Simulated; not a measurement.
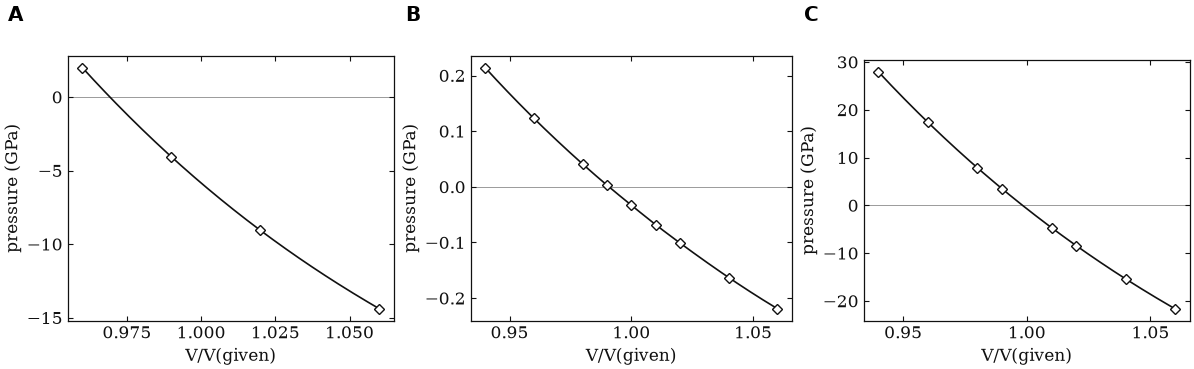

Each panel shows the pressure against V/V(given) for one of these solids: K, Im-3m (No. 229), 71.8 Å³/atom; WC, P-6m2 (No. 187), 10.3 Å³/atom; ZnPt, P4/mmm (No. 123), 14.4 Å³/atom.

Calculation: periodic Kohn-Sham DFT of a crystal at fixed atoms, scaled to the stated factor times the given cell; pressure positive in compression, energy less spherical unpolarised free atoms. Level: PBEsol.

Match the panels to the solids.

A is ZnPt (pressure from −14.4 GPa to 2.0 GPa); B is K (pressure from −0.219 GPa to 0.214 GPa); C is WC (pressure from −21.7 GPa to 27.9 GPa).

For WC, limits of the calculation: PAW files made with PBE; field gradient without spin-orbit coupling on heavy atoms; no gap: field gradients move with the k mesh; no spin-orbit coupling on heavy atoms; the atomic fractions, and in a volume scan the shape, are frozen while scaling, which makes layered, chain and framework solids too stiff.

For ZnPt, limits of the calculation: field gradient without spin-orbit coupling on heavy atoms; no gap: field gradients move with the k mesh; no spin-orbit coupling on heavy atoms; the atomic fractions, and in a volume scan the shape, are frozen while scaling, which makes layered, chain and framework solids too stiff.

Time and hardware: 20 timed runs behind this needed 2.6 to 20 s of wall time each (median 5.7 s), on one thread of Arm Neoverse V1 or Intel Xeon Platinum 8488C (Sapphire Rapids). Launch command: `dft run input.yaml --threads 1 --pin off --max-ram 3072MiB --backend cpu --events-out ev --progress --plain --runs-dir out`. The hosts were shared, and the program was a development build.
